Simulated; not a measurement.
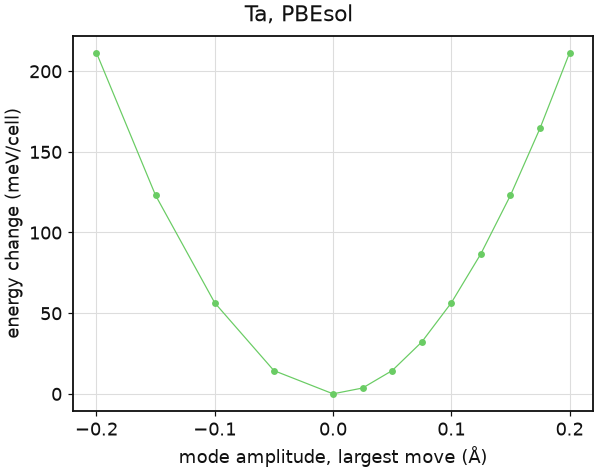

The figure shows the energy change against mode amplitude for Ta, space group Im-3m (No. 229).

Starting cell:
```
CELL_PARAMETERS angstrom
-1.64026 1.64026 1.64026
1.64026 -1.64026 1.64026
3.28052 3.28052 0.00000
ATOMIC_POSITIONS crystal
Ta 0.00000 0.00000 0.00000
Ta 0.50000 0.50000 0.50000
```

Displacement pattern for amplitude 1 (x, y, z for each atom, in the order of the cell):
| atom | x | y | z |
| --- | --- | --- | --- |
| Ta1 | −0.71 | 0.71 | 0.00 |
| Ta2 | 0.71 | −0.71 | 0.00 |

Method: a normal mode of the cell frozen into a crystal at growing amplitude, by plane-wave density functional theory with PAW datasets, free energies less that of the undisturbed cell, pressure positive in compression; scalar-relativistic. Level: PBEsol, no spin polarisation.

- wave cutoff: 420 eV
- k mesh: 22×22×14
- occupations: Gaussian
- smearing width: 0.15 eV
- k shift: (0, 0, 0) (mesh steps)
- start: relaxed

The points at mode amplitude −0.15, −0.05, 0.1 and 0.2 follow from computed ones by symmetry.

From this curve and the settings, what does the calculation give for the force along the mode and pressure at the same points?

The force along the mode falls from 1.97 eV/Å at mode amplitude −0.200 Å to −1.97 eV/Å at 0.200 Å, and changes sign near 0.000 Å. The pressure goes from 2.278 GPa at mode amplitude −0.200 Å to 2.278 GPa at 0.200 Å, not monotonically, with a low of 0.219 GPa at 0.000 Å.

```csv
"mode amplitude, largest move (Å)",force along the mode (eV/Å),pressure (GPa)
-0.200,1.97,2.278
-0.150,1.56,1.436
-0.100,1.10,0.791
-0.050,0.57,0.370
0.000,0.00,0.219
0.025,-0.29,0.257
0.050,-0.57,0.370
0.075,-0.84,0.550
0.100,-1.10,0.791
0.125,-1.33,1.088
0.150,-1.56,1.436
0.175,-1.77,1.829
0.200,-1.97,2.278
```

Cost: 9 of the runs behind this (PBEsol single point; inputs of 2 atoms) took 12 to 18 s of wall time each (median 13 s), on 2 threads of Arm Neoverse V2. Launch command: `dft run input.yaml --threads 2 --pin off --max-ram 5120MiB --backend cpu --events-out ev --progress --plain --runs-dir out`. The hosts were shared, and the program was a development build.
